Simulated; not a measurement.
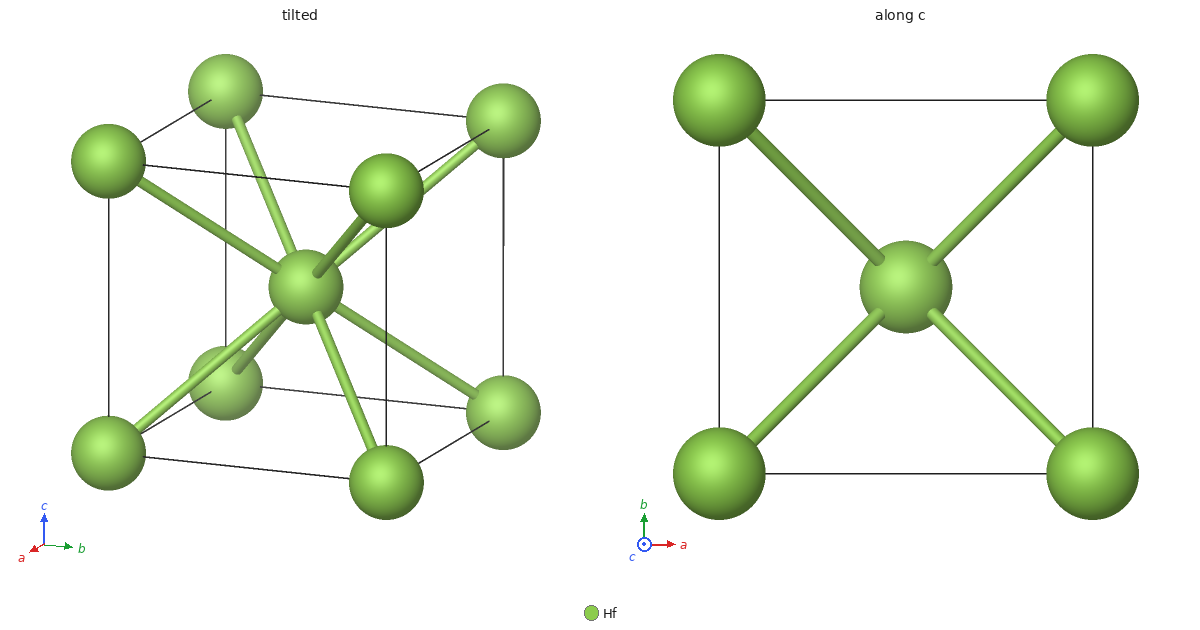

We look at a ball-and-stick model of the crystal slightly off an axis and along the c axis. Lines trace the edges of the conventional unit cell.

Hf, body-centred cubic (W type), space group Im-3m (No. 229), a = 3.545 Å, b = 3.545 Å, c = 3.545 Å, α = 90.00°, β = 90.00°, γ = 90.00°. The cell started as a structure as deposited in the Crystallography Open Database. Earlier steps of the study may have refined or changed the cell and positions. It was run through an electronic-structure code as a DFT input.

This one geometry was computed with an electronic-structure code (DFT, plane waves, PAW) at four levels of theory: r2SCAN, LDA, PBE and PBE with spin-orbit coupling.

Which level gives the highest pressure at this volume, and what does that say about its equilibrium volume?

Highest: PBE (0.0 GPa) and PBE with spin-orbit coupling (-0.3 GPa), which points to the largest equilibrium volume. Lowest, with the smallest volume: LDA (-8.6 GPa). Levels within 0.5 GPa of each other can't be told apart.

How does the band gap change with the level of theory?

All levels give a metal.

Collect the results in a table.

| level | cutoff (eV) | k-mesh of the run's cell | gap (eV) | pressure (GPa) |
| --- | --- | --- | --- | --- |
| r2SCAN | 500 | 16×16×16 | metal | -0.6 |
| LDA | 420 | 16×16×16 | metal | -8.6 |
| PBE | 420 | 16×16×16 | metal | 0.0 |
| PBE with spin-orbit coupling | 420 | 16×16×16 | metal | -0.3 |

Gaps are taken on the k-mesh or band path of each run.

Wall times: PBE single point, 16 s; LDA single point, 16 s; r2SCAN single point, 24 s; PBE single point with spin-orbit coupling, 35 s. They ran on one thread of Arm Neoverse V1. Launch command: `dft run input.yaml --threads 1 --pin off --max-ram 2560MiB --backend cpu --events-out ev --progress --plain --runs-dir out`. This isn't a like-for-like benchmark. The hosts were shared, so the times are rough. The program was a development build.
